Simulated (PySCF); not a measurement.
# Charges calculation of PbO

System: PbO (P4/nmm, 4 atoms in the cell).
Method: Kohn-Sham DFT of a periodic cell in Gaussian orbitals, r2SCANh, DZVP-MOLOPT-HYB/GTH-HYB (UZH), no spin polarisation (PySCF 2.14.0).

The structure derives from an entry of the Crystallography Open Database.

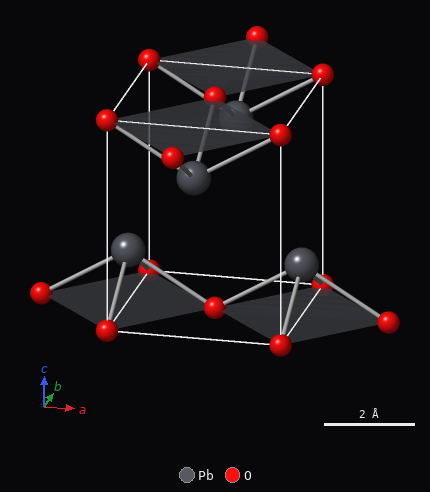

**Figure 1.** The input geometry (polyhedral view of the cell of the calculation, seen at an oblique angle; polyhedra are completed across the faces of the cell). An atom can appear more than once, as a periodic image.

### Summary

```json
{"quantity": "outcome", "value": "converged"}
{"quantity": "space group (tolerance 0.01 Å)", "value": "P4/nmm (129)"}
{"quantity": "electrons treated", "value": "20"}
{"quantity": "free energy", "value": "−1065.2850 eV"}
{"quantity": "total energy", "value": "−1065.2850 eV"}
{"quantity": "Fermi energy", "value": "4.343 eV"}
{"quantity": "gap on the k-point mesh", "value": "1.61 eV"}
{"quantity": "hardware", "value": "4 threads of Intel Xeon (Granite Rapids), 16 GiB of memory available, shared host"}
{"quantity": "wall time", "value": "32 s (CPU time 1.7 min)"}
{"quantity": "peak memory", "value": "1.5 GiB"}
```

Points of doubt noted for this run: coarse mesh. The mesh needn't hold the band edges, so the true gap of this method can differ. Spin–orbit coupling is left out, which matters for Pb. The k-point mesh may be coarse for a cell of this size, so the results may not be converged.

### Input
```python
import json
import numpy as np
from pyscf.pbc import gto, scf, dft, df

cell = gto.Cell()
cell.basis = {'O': 'DZVP-MOLOPT-HYB-GTH-q6', 'Pb': 'DZVP-MOLOPT-HYB-GTH-q4'}
cell.pseudo = {'O': 'GTH-HYB-q6', 'Pb': 'GTH-HYB-q4'}
cell.fromfile('PbO.xyz')
cell.ke_cutoff = 310  # hartree
cell.exp_to_discard = 0.02
cell.precision = 1e-08
cell.max_memory = 5040  # MB
cell.verbose = 4
cell.build()

res = {}
kpts = cell.make_kpts([2, 2, 1])
mf = dft.KRKS(cell, kpts, xc='HYB_MGGA_XC_R2SCANH', exxdiv='ewald')
mf = mf.density_fit()
mf.with_df._cderi = 'cderi.h5'  # three-centre integrals saved by an earlier run on this cell, basis and mesh
mf.conv_tol = 1e-07
mf.max_cycle = 60

mf.kernel()
res.update(converged=bool(mf.converged), e_tot=mf.e_tot, nelec=cell.nelectron, nao=cell.nao, mesh=list(map(int, cell.mesh)), a=cell.lattice_vectors().tolist(), coords=cell.atom_coords().tolist(),
           mo_energy=[np.real(x).tolist() for x in mf.mo_energy], mo_occ=[np.real(x).tolist() for x in mf.mo_occ])
res.update(kpts=cell.get_scaled_kpts(kpts).tolist())
res['parts'] = {k: float(np.real(v)) for k, v in mf.scf_summary.items() if np.isscalar(v)}
json.dump(res, open('results.json', 'w'))
if not mf.converged:
    raise SystemExit('SCF not converged')

print('levels (eV)')
for i, kp in enumerate(res['kpts'][:40]):
    print('k %7.4f %7.4f %7.4f  ' % tuple(kp), ' '.join('%.3f' % (x * 27.211386) for x in res['mo_energy'][i][:15]))

# Mulliken populations
dm, s = np.asarray(mf.make_rdm1()), np.asarray(mf.get_ovlp())
sites = cell.aoslice_by_atom()[:, 2:]
tot = np.einsum('kij,kji->i', dm, s).real / len(kpts)
res['mulliken'] = [cell.atom_charge(i) - tot[a0:a1].sum() for i, (a0, a1) in enumerate(sites)]
print('Mulliken charges', np.round(res['mulliken'], 5))
res['meta_lowdin'] = mf.mulliken_meta()[1].tolist()
res['done'] = True
json.dump(res, open('results.json', 'w'))
```

### File PbO.xyz
```
4
Lattice="3.9900000000 0.0000000000 0.0000000000 0.0000000000 3.9900000000 0.0000000000 0.0000000000 0.0000000000 5.0100000000" Properties=species:S:1:pos:R:3 pbc="T T T"
Pb     1.9950000000      0.0000000000      3.8076000000
Pb     0.0000000000      1.9950000000      1.2024000000
O      1.9950000000      1.9950000000      0.0000000000
O      0.0000000000      0.0000000000      0.0000000000
```

Launch command:
```bash
OMP_NUM_THREADS=4 python -u run.py > log
```

### Output
```
Discarded 0 diffused primitive functions, 0 contracted functions

******** <class 'pyscf.pbc.dft.krks.KRKS'> ********
method = KRKS
initial guess = minao
damping factor = 0
level_shift factor = 0
DIIS = <class 'pyscf.scf.diis.CDIIS'>
diis_start_cycle = 1
diis_space = 8
diis_damp = 0
SCF conv_tol = 1e-07
SCF conv_tol_grad = None
SCF max_cycles = 60
direct_scf = True
direct_scf_tol = 1e-13

******** PBC SCF flags ********
N kpts = 4
Exchange divergence treatment (exxdiv) = ewald
    madelung (= occupied orbital energy shift) = 0.20297146257472887
    Total energy shift due to Ewald probe charge = -1/2 * Nelec*madelung = -2.02971462575
DF object = <pyscf.pbc.df.df.GDF object>
XC functionals = HYB_MGGA_XC_R2SCANH
small_rho_cutoff = 0
radial grids:
    Treutler-Ahlrichs [JCP 102, 346 (1995); DOI:10.1063/1.469408] (M4) radial grids

becke partition: Becke, JCP 88, 2547 (1988); DOI:10.1063/1.454033
pruning grids: <function nwchem_prune>
grids dens level: 3
symmetrized grids: False
atomic radii adjust function: <function treutler_atomic_radii_adjust>
Set gradient conv threshold to 0.000316228

******** <class 'pyscf.pbc.df.rsdf_builder._RSNucBuilder'> ********
mesh = [13 13 15] (2535 PWs)
ke_cutoff = 10.790774955247944
omega = 0.41611600444508473
exclude_d_aux = False
exclude_dd_block = True
j2c_eig_always = False
has_long_range = True
tot grids = 78860
cell vol = 538.245141  sum(weights) = 538.306584
nelec by numeric integration = 20.000071911927165
init E= -39.266847749735
  HOMO = 0.0944015748364  LUMO = 0.196951783857  gap/eV = 2.79053
nelec by numeric integration = 20.00014498658634
cycle= 1 E= -38.7461870523877  delta_E= 0.521  |g|= 2.63  |ddm|= 6.91
  HOMO = 0.347686657581  LUMO = 0.365411908238  gap/eV = 0.48233
nelec by numeric integration = 19.999847573585868
cycle= 2 E= -34.8248093507106  delta_E= 3.92  |g|= 7.56  |ddm|=   13
  HOMO = 0.156317673918  LUMO = 0.226111656335  gap/eV = 1.89919
nelec by numeric integration = 20.00019801730415
cycle= 3 E= -39.1393249716443  delta_E= -4.31  |g|= 0.273  |ddm|= 11.8
  HOMO = 0.161429052685  LUMO = 0.213965048937  gap/eV = 1.42958
nelec by numeric integration = 20.000225090372037
cycle= 4 E= -39.1475376778372  delta_E= -0.00821  |g|= 0.0876  |ddm|= 1.54
  HOMO = 0.159733722284  LUMO = 0.218873278082  gap/eV = 1.60927
nelec by numeric integration = 20.0002159864554
cycle= 5 E= -39.1484991297311  delta_E= -0.000961  |g|= 0.0053  |ddm|= 0.358
  HOMO = 0.159629092092  LUMO = 0.218822097852  gap/eV = 1.61072
nelec by numeric integration = 20.00021579371748
cycle= 6 E= -39.1485005758575  delta_E= -1.45e-06  |g|= 0.000791  |ddm|= 0.00963
  HOMO = 0.159610781082  LUMO = 0.218830972047  gap/eV = 1.61146
nelec by numeric integration = 20.00021575382644
cycle= 7 E= -39.1485006071372  delta_E= -3.13e-08  |g|= 0.000496  |ddm|= 0.00172
  HOMO = 0.159610587489  LUMO = 0.218834281401  gap/eV = 1.61156
nelec by numeric integration = 20.000215753489154
cycle= 8 E= -39.1485006202952  delta_E= -1.32e-08  |g|= 3.46e-05  |ddm|= 0.000526
  HOMO = 0.159613199385  LUMO = 0.218833757083  gap/eV = 1.61147
```

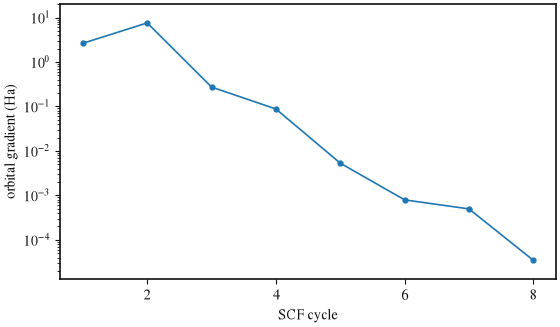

**Figure 2.** Convergence of the self-consistent field: orbital gradient against the SCF cycle. The residual comes down, with one marked jump up, by a factor of about 3, at step 2.

```
nelec by numeric integration = 20.000215758166377
Extra cycle  E= -39.148500619937  delta_E= 3.58e-10  |g|= 8.71e-05  |ddm|= 0.000145
converged SCF energy = -39.148500619937
levels (eV)
k  0.0000  0.0000  0.0000   -15.983 -14.028 -3.477 -3.075 -0.450 -0.450 2.222 2.441 2.441 4.343 7.725 10.769 10.769 11.115 12.276
k  0.0000  0.5000  0.0000   -14.970 -14.969 -3.475 -3.475 0.680 0.680 0.921 0.921 2.355 2.355 8.669 8.670 12.089 12.089 12.305
k  0.5000  0.0000  0.0000   -14.970 -14.969 -3.475 -3.475 0.680 0.680 0.921 0.921 2.355 2.355 8.669 8.670 12.089 12.089 12.305
k  0.5000  0.5000  0.0000   -14.783 -14.783 -4.546 -4.546 0.494 0.494 2.410 2.410 3.139 3.139 5.955 5.955 10.722 10.722 13.572
Mulliken charges [ 1.16597  1.16597 -1.16597 -1.16598]
 ** Mulliken pop on meta-lowdin orthogonal AOs **
 ** Mulliken pop  **
pop of  0 Pb 6s           1.68402
pop of  0 Pb 7s           0.06455
pop of  0 Pb 6px          0.41651
pop of  0 Pb 6py          0.41651
pop of  0 Pb 6pz          0.56192
pop of  0 Pb 7px          0.00161
pop of  0 Pb 7py          0.00161
pop of  0 Pb 7pz          0.00048
pop of  0 Pb 6dxy         0.00510
pop of  0 Pb 6dyz         0.00056
pop of  0 Pb 6dz^2        0.01929
pop of  0 Pb 6dxz         0.00056
pop of  0 Pb 6dx2-y2      0.00266
pop of  1 Pb 6s           1.68402
pop of  1 Pb 7s           0.06455
pop of  1 Pb 6px          0.41651
pop of  1 Pb 6py          0.41651
pop of  1 Pb 6pz          0.56192
pop of  1 Pb 7px          0.00161
pop of  1 Pb 7py          0.00161
pop of  1 Pb 7pz          0.00048
pop of  1 Pb 6dxy         0.00510
pop of  1 Pb 6dyz         0.00056
pop of  1 Pb 6dz^2        0.01929
pop of  1 Pb 6dxz         0.00056
pop of  1 Pb 6dx2-y2      0.00266
pop of  2 O 2s            1.80370
pop of  2 O 3s            0.00160
pop of  2 O 2px           1.68323
pop of  2 O 2py           1.68323
pop of  2 O 2pz           1.62966
pop of  2 O 3px           0.00545
pop of  2 O 3py           0.00545
pop of  2 O 3pz           0.01073
pop of  2 O 3dxy          0.00012
pop of  2 O 3dyz          0.00037
pop of  2 O 3dz^2         0.00012
pop of  2 O 3dxz          0.00037
pop of  2 O 3dx2-y2       0.00059
pop of  3 O 2s            1.80370
pop of  3 O 3s            0.00160
pop of  3 O 2px           1.68324
pop of  3 O 2py           1.68324
pop of  3 O 2pz           1.62966
pop of  3 O 3px           0.00545
pop of  3 O 3py           0.00545
pop of  3 O 3pz           0.01073
pop of  3 O 3dxy          0.00012
pop of  3 O 3dyz          0.00037
pop of  3 O 3dz^2         0.00012
pop of  3 O 3dxz          0.00037
pop of  3 O 3dx2-y2       0.00059
 ** Mulliken atomic charges  **
charge of    0Pb =      0.82463
charge of    1Pb =      0.82463
charge of    2O =     -0.82462
charge of    3O =     -0.82464
```
